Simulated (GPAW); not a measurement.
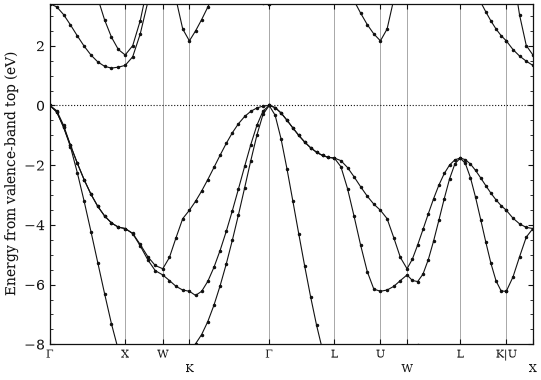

Band structure. Energies are counted from the top of the valence band.

### What lattice type does the k path imply?

A face-centred cubic lattice: the path Γ–X–W–K–Γ–L–U–W–L–K|U–X runs through the special points of its Brillouin zone.

The material is zincblende BP, space group F-43m (No. 216), 2 atoms in the primitive cell; cubic a = 4.538 Å.

Method: revPBE, the program's PAW data sets (release 1.2.1) made for this functional, no spin polarisation, no spin-orbit coupling, 10×10×10 k mesh, 800 eV cutoff, Fermi-Dirac smearing of 0.05 eV (GPAW).

### Is there a gap? Give its size, its kind and where the band edges lie.

The bands leave a gap. The gap along this path is 1.25 eV and indirect, from the valence-band top at Γ to the conduction-band bottom between Γ and X; the smallest direct gap is 3.40 eV, at Γ. At X the lowest conduction band lies only 0.09 eV higher.

### What are the direct gaps at K, X and U?

The direct gaps are 5.68 eV at K, 5.46 eV at X and 5.68 eV at U.

LDA, GGA and most meta-GGA functionals understate gaps. The cell is at 4 GPa in this functional.

Time and hardware: the revPBE band structure behind this (2 atoms in its input) took 22 s of wall time on one thread of Intel Xeon Platinum 8488C (Sapphire Rapids). The host was shared, so the time is rough.
